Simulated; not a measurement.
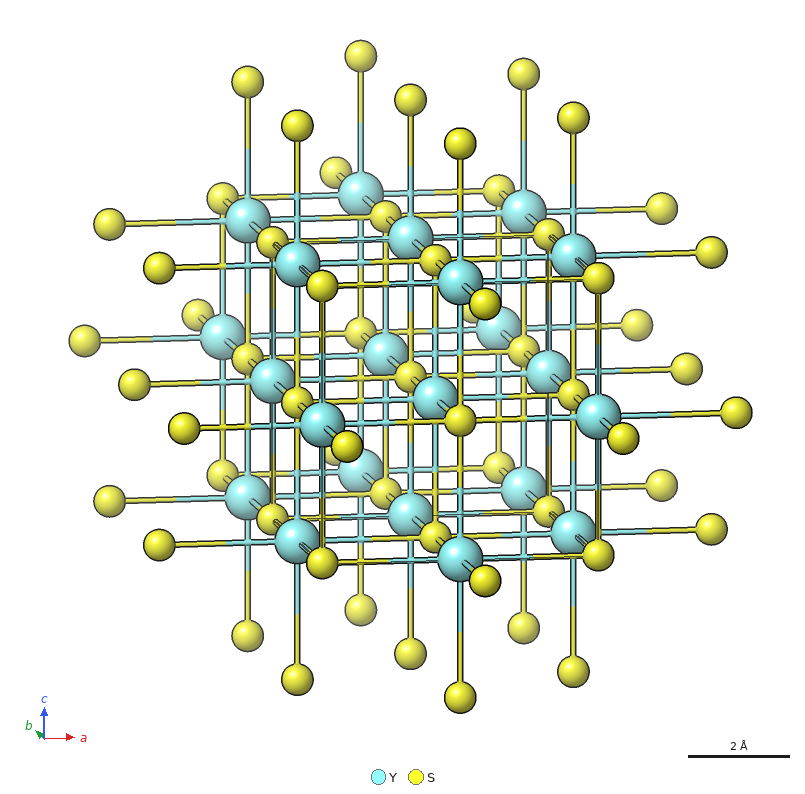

View slightly off an axis, drawn as a ball-and-stick model. The solid box is one conventional unit cell, and 1×2×1 cells are shown. A few atoms beyond the faces are included.

The lattice constants are a = 5.59 Å, b = 5.59 Å, c = 5.59 Å, α = 90.00°, β = 90.00°, γ = 90.00°.

The composition is YS.

**To which lattice type does it belong?**

Face-centred cubic.

**What is the name of this structure type?**

Rock salt (NaCl type).

**How is S coordinated?**

Each S has six Y in an octahedral arrangement at about 2.8 Å.

It goes back to a structure as deposited in the Crystallography Open Database. The cell was then strained or its atoms displaced on purpose. It was run through an electronic-structure code as a DFT input.

At this level of theory the cell isn't at rest (stretched, at -9 GPa), so its distances can differ from those at equilibrium, the more so the softer the solid.

Run time: the run behind this (2 atoms in its input) needed 3.3 s of wall time on one thread of Intel Xeon Platinum 8488C (Sapphire Rapids), with a peak memory of 0.36 GiB. The host was shared, and the program was a development build.
